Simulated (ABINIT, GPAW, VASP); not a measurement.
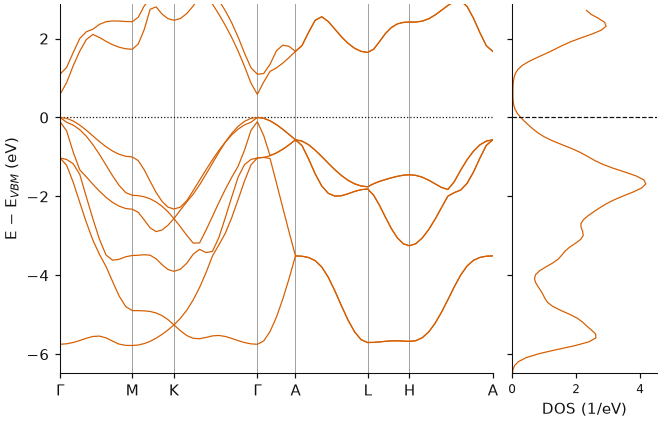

Band structure and density of states. Energies are counted from the top of the valence band. The path runs straight from each named point to the next. The DOS curve is built from the levels of the k mesh with Gaussians 0.55 eV wide, which also blur the band edges; ripples of that width can come from the mesh.

**Which system does the plot belong to?**
A. wurtzite InP, space group P6_3mc, 4 atoms in the cell (a = 4.168 Å, c = 6.840 Å (hexagonal axes)); SOGGA
B. fluorite-type NiSi2, space group Fm-3m (No. 225), 3 atoms in the primitive cell (cubic a = 5.406 Å); PBEsol
C. rocksalt MgSe, space group Fm-3m (No. 225), 2 atoms in the primitive cell (cubic a = 5.451 Å); PBE

A. The material is gapped. The gap along this path is 0.58 eV and direct: both edges lie at Γ. Two bands meet at the valence-band top at Γ: it is doubly degenerate (spin aside). The next level lies only 0.11 eV lower. The direct gaps are 3.87 eV at H, 3.40 eV at L and 4.79 eV at K. A hexagonal (primitive) lattice: the path Γ–M–K–Γ–A–L–H–A runs through the special points of its Brillouin zone.

Level of theory: SOGGA, JTH PAW PBE v2.0, no spin polarisation, no spin-orbit coupling, 7×7×4 k mesh, 599 eV cutoff; code ABINIT.

The PAW data sets were made with another functional. Spin-orbit coupling is left out, which matters for In. LDA, GGA and most meta-GGA functionals understate gaps. The usual form of InP is zincblende.

Wall-clock times: PBEsol band structure in GPAW (3 atoms), 2.2 min on one thread of Arm Neoverse V1. Each time covers all that its run computed. The hosts were shared with other jobs.
